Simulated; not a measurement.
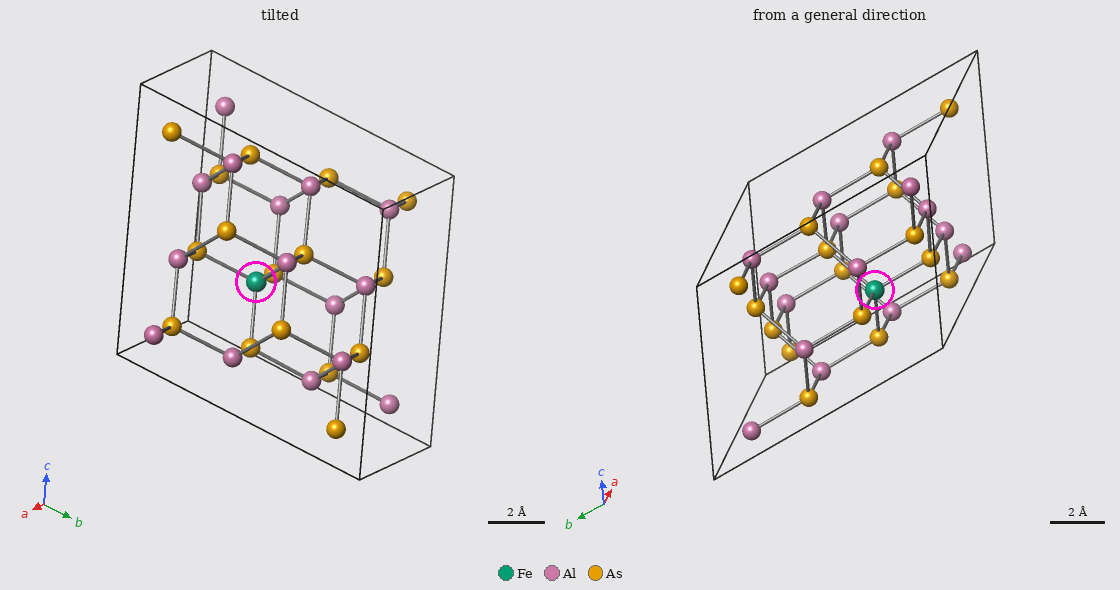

View slightly off an axis and from a general direction, drawn as a ball-and-stick model. One supercell is framed, with atoms on its boundary repeated. The host is AlAs, in a cell of 32 sites, and the cell carries a charge of +1. A ring marks the defect's site.

### Spot the defect.

Iron on an aluminium site (a substitutional impurity). It is bonded to four As in a tetrahedral arrangement at about 2.4 Å.

Computational set-up: unnamed code, DFT PBE, scalar-relativistic, plane waves, PAW, a basis cut at 420 eV, a 2×2×2 mesh of k-points, Gaussian smearing of 0.01 eV, collinear spins.

### Is there a net moment in the defective cell?

Yes, a net moment of 4.0 μB per cell in this solution.

The atoms were relaxed in the host's cell with the program, DFT PBE, scalar-relativistic, plane waves, PAW.

A run of the PBE relaxation behind this (32 atoms in its input) took 36 s of wall time on 4 threads of AMD EPYC 9R14 (Zen 4), with a peak memory of 2.9 GiB. The machine was shared, so the time is rough. The program was a development build.
